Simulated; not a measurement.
## BN: band-structure calculation (part 2 of 2)

BN (4 atoms in the cell); DFT, PBEsol, PAW with the program's default frozen-core files, scalar-relativistic, no spin polarisation; cutoff 420 eV, 11×11×4 k-mesh, Fermi–Dirac smearing of 0.03 eV. The structure derives from an entry of the Crystallography Open Database. It belongs to a series of runs on one base structure; here: PAW files in place of LAPW.

File dos.tsv, continued:
```
2.800000	1.199509e0	1.655024e1
3.000000	1.102727e0	1.677608e1
3.200000	1.182048e0	1.700287e1
3.400000	1.149133e0	1.724431e1
3.600000	1.026566e0	1.745902e1
3.800000	9.371240e-1	1.765452e1
4.000000	8.605350e-1	1.783313e1
4.200000	8.358489e-1	1.800203e1
4.400000	8.285195e-1	1.816808e1
4.600000	8.514146e-1	1.833518e1
4.800000	9.510449e-1	1.851176e1
5.000000	1.162942e0	1.872408e1
5.200000	1.002517e0	1.895224e1
5.400000	7.506001e-1	1.912374e1
5.600000	6.310302e-1	1.925987e1
5.800000	5.660129e-1	1.937868e1
6.000000	5.354854e-1	1.948879e1
6.200000	5.247584e-1	1.959306e1
6.400000	5.606174e-1	1.970121e1
6.600000	6.042410e-1	1.981734e1
6.800000	6.867439e-1	1.994561e1
7.000000	7.105858e-1	2.008609e1
7.200000	8.432835e-1	2.024055e1
7.400000	8.957054e-1	2.041652e1
7.600000	9.069057e-1	2.059658e1
7.800000	1.123958e0	2.079001e1
8.000000	1.336267e0	2.104370e1
```

File populations.tsv:
```
# site	symbol	l	j	q
# orbitals = lowdin
# n_electrons = 16.000000
# spilling = 0.006985
0	B	0_2S	-	0.626398
0	B	1_2P	-	1.992803
1	B	0_2S	-	0.626398
1	B	1_2P	-	1.992803
2	N	0_2S	-	1.145838
2	N	1_2P	-	4.179081
3	N	0_2S	-	1.145838
3	N	1_2P	-	4.179081
```

File rho_z.tsv:
```
# z_ang	rho[e/angstrom^3]
# format = dft-planar-average/11
# lattice	2.503991704	0.000000000	0.000000000
# lattice	-1.251995852	2.168520427	0.000000000
# lattice	0.000000000	0.000000000	6.661200000
# sites	4
# site	5	-0.000000000	1.445680285	1.665300000
# site	5	1.251995852	0.722840142	4.995900000
# site	7	-0.000000000	1.445680285	4.995900000
# site	7	1.251995852	0.722840142	1.665300000
0.000000	3.061575e-2
0.148027	3.432210e-2
0.296053	4.657488e-2
0.444080	7.074642e-2
0.592107	1.128727e-1
0.740133	1.820024e-1
0.888160	2.918611e-1
1.036187	4.587561e-1
1.184213	6.911068e-1
1.332240	9.549357e-1
1.480267	1.168722e0
1.628293	1.268540e0
1.776320	1.234887e0
1.924347	1.073251e0
2.072373	8.236860e-1
2.220400	5.673806e-1
2.368427	3.671966e-1
2.516453	2.308298e-1
2.664480	1.433175e-1
2.812507	8.908993e-2
2.960533	5.685509e-2
3.108560	3.922747e-2
3.256587	3.152291e-2
3.404613	3.152291e-2
3.552640	3.922747e-2
3.700667	5.685509e-2
3.848693	8.908993e-2
3.996720	1.433175e-1
4.144747	2.308298e-1
4.292773	3.671966e-1
4.440800	5.673806e-1
4.588827	8.236860e-1
4.736853	1.073251e0
4.884880	1.234887e0
5.032907	1.268540e0
5.180933	1.168722e0
5.328960	9.549357e-1
5.476987	6.911068e-1
5.625013	4.587561e-1
5.773040	2.918611e-1
5.921067	1.820024e-1
6.069093	1.128727e-1
6.217120	7.074642e-2
6.365147	4.657488e-2
6.513173	3.432210e-2
```

File v_z.tsv:
```
# z_ang	v_es[eV]	v_tot[eV]
# format = dft-planar-average/11
# xc	pbesol
# density_cutoff_ev	1680
# datasets	B=:simpson_from_first_knot:soft:shift=-132863	N=:simpson_from_first_knot:soft:shift=-194789
# lattice	2.503991704	0.000000000	0.000000000
# lattice	-1.251995852	2.168520427	0.000000000
# lattice	0.000000000	0.000000000	6.661200000
# sites	4
# site	5	-0.000000000	1.445680285	1.665300000
# site	5	1.251995852	0.722840142	4.995900000
# site	7	-0.000000000	1.445680285	4.995900000
# site	7	1.251995852	0.722840142	1.665300000
0.000000	1.017488e1	4.506285e0
0.148027	1.010609e1	5.008973e0
0.296053	9.912393e0	4.435483e0
0.444080	9.515700e0	2.963267e0
0.592107	8.846173e0	1.110179e0
0.740133	7.709220e0	-1.333890e0
0.888160	5.937204e0	-4.542073e0
1.036187	2.353015e0	-9.630542e0
1.184213	-3.629552e0	-1.706578e1
1.332240	-1.047100e1	-2.514675e1
1.480267	-1.601310e1	-3.162172e1
1.628293	-1.864727e1	-3.464374e1
1.776320	-1.775439e1	-3.363534e1
1.924347	-1.352709e1	-2.871434e1
2.072373	-7.081095e0	-2.117838e1
2.220400	-3.988439e-1	-1.311371e1
2.368427	4.462479e0	-6.782380e0
2.516453	6.948838e0	-2.778214e0
2.664480	8.337332e0	-6.030159e-2
2.812507	9.229355e0	2.129200e0
2.960533	9.740676e0	3.709747e0
3.108560	1.002959e1	4.954947e0
3.256587	1.015594e1	4.701783e0
3.404613	1.015594e1	4.701783e0
3.552640	1.002959e1	4.954947e0
3.700667	9.740676e0	3.709747e0
3.848693	9.229355e0	2.129200e0
3.996720	8.337332e0	-6.030159e-2
4.144747	6.948838e0	-2.778214e0
4.292773	4.462479e0	-6.782380e0
4.440800	-3.988439e-1	-1.311371e1
4.588827	-7.081095e0	-2.117838e1
4.736853	-1.352709e1	-2.871434e1
4.884880	-1.775439e1	-3.363534e1
5.032907	-1.864727e1	-3.464374e1
5.180933	-1.601310e1	-3.162172e1
5.328960	-1.047100e1	-2.514675e1
5.476987	-3.629552e0	-1.706578e1
5.625013	2.353015e0	-9.630542e0
5.773040	5.937204e0	-4.542073e0
5.921067	7.709220e0	-1.333890e0
6.069093	8.846173e0	1.110179e0
6.217120	9.515700e0	2.963267e0
6.365147	9.912393e0	4.435483e0
6.513173	1.010609e1	5.008973e0
```

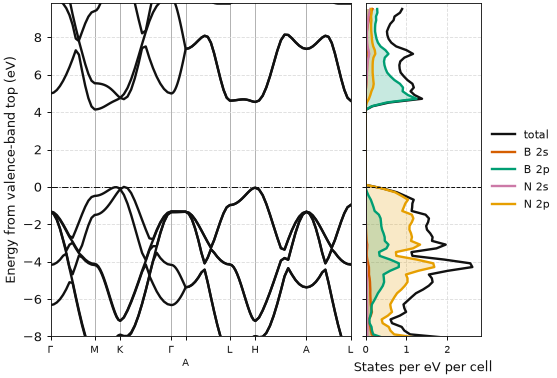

Fig. 1: Band structure along Γ–M–K–Γ–A–L–H–A–L and density of states (projected on Löwdin-orthogonalised atomic shells), with energies from the valence-band top. There is a gap of 4.14 eV on this path, indirect, from between K and Γ to M.

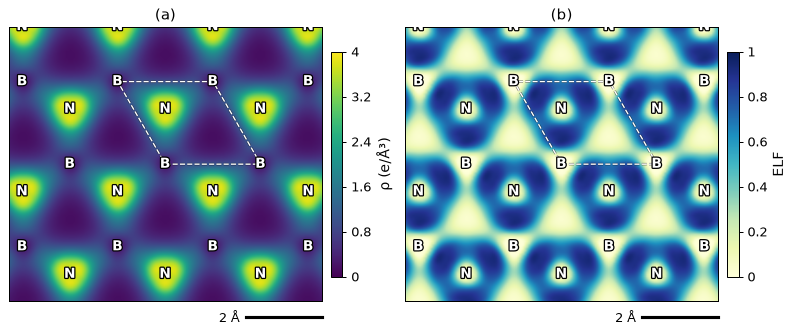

Fig. 2: (a) valence charge density (pseudo); (b) ELF on the (001) plane of the conventional cell. The section cuts through B and N sites. B–N (1.45 Å): the density is about 1.8 e/Å³ at the midpoint; the ELF peaks at about 0.95 between the atoms, which marks a shared but strongly polarised pair. Away from the nuclei the density in this plane falls to 0.14 e/Å³ at its lowest. The plotted fields are those of the smooth pseudo-waves, so they aren't physical inside the PAW spheres.

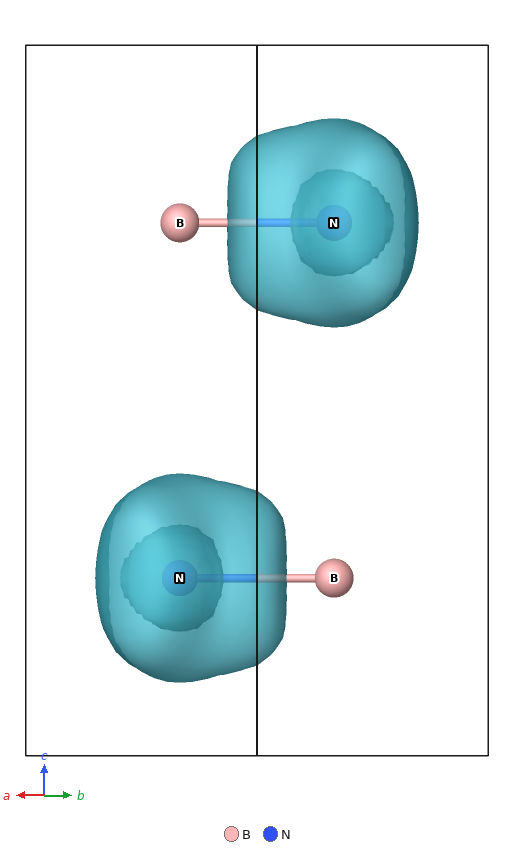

Fig. 3: Isosurface of the electron localisation function at 0.7 (cyan), seen along [110]. Core shells and regions of very low density are left out. Sticks mark near contacts. The outline is the cell set on symmetry axes. Values along some short contacts:

This output came from the following input.

Input file:
```yaml
crystal:
  lattice:
    - [2.5039917043, 0.0, 0.0]
    - [-1.2519958522, 2.1685204268, 0.0]
    - [0.0, 0.0, 6.6612]
  atoms:
    - { symbol: B, position: [0.3333333333, 0.6666666667, 0.25] }
    - { symbol: B, position: [0.6666666667, 0.3333333333, 0.75] }
    - { symbol: "N", position: [0.3333333333, 0.6666666667, 0.75] }
    - { symbol: "N", position: [0.6666666667, 0.3333333333, 0.25] }
kpoints:
  mp_grid: { grid: [11, 11, 4] }
  band_path:
    path:
      - [0.0, 0.0, 0.0]
      - [0.5, 0.0, 0.0]
      - [0.3333333333, 0.3333333333, 0.0]
      - [0.0, 0.0, 0.0]
      - [0.0, 0.0, 0.5]
      - [0.5, 0.0, 0.5]
      - [0.3333333333, 0.3333333333, 0.5]
      - [0.0, 0.0, 0.5]
      - [0.5, 0.0, 0.5]
    npoints: 14
scf:
  occupations: { method: fermi_dirac, width: 0.03 }
hamiltonian:
  xc: pbesol
  pseudopotentials: { kind: paw }
output:
  forces: true
  stress: true
  eigenvalues: true
  efg: { contact_densities: true }
  populations: true
  bader: true
  dos: { projected: true, de: 0.2, e_range: [-14, 8] }
  write_density: true
  write_potential: true
  elf: true
  volumetric_format: npy
```

Run as:
```bash
dft run input.yaml --threads 1 --pin off --max-ram 4096MiB --backend cpu --events-out ev --progress --plain --runs-dir out
```

Key numbers:

| quantity | value |
| --- | --- |
| outcome | converged |
| space group (tolerance 0.01 Å) | P6₃/mmc (194) |
| electrons treated | 16 |
| free energy | −1067.5542 eV |
| Fermi energy | 6.782 eV |
| gap on the k-point mesh | 4.24 eV |
| pressure | 0.43 GPa |
| field gradient V_zz (10²¹ V/m²) | B 2.79, B 2.79, N −0.11, N −0.11 |
| largest force (length of the vector) | under 0.001 eV/Å |
| hardware | 1 thread of Arm Neoverse V1, 24 GiB of memory available, shared host |
| wall time | 42 s |
| peak memory | 0.32 GiB |
